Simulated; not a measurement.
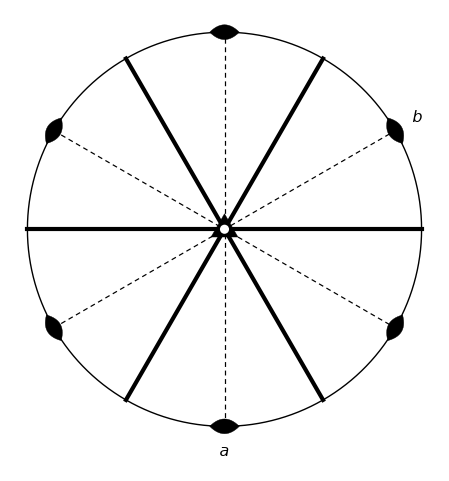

Stereographic projection: heavy lines are mirror planes (a heavy rim: a mirror in the plane of the page); lens, triangle, square and hexagon are 2-, 3-, 4- and 6-fold axes, a lens in an open square is −4, a triangle in an open hexagon −6; thin dashed diameters join the ends of axes that lie in the page; a small open circle marks inversion. The c axis points at the viewer. Computed from the symmetry operations of a computed or model structure of composition PrCuO2.

### Which point group is this?

-3m (D3d), order 12, trigonal system: one threefold axis, three twofold axes, three mirror planes, an inversion centre.

### Which physical properties does it allow?

It is centrosymmetric, so neither piezoelectric nor pyroelectric; it is not chiral.

Timing: the run behind this (4 atoms in its input) took 12 min on one thread (processor not recorded). The program was a development build.
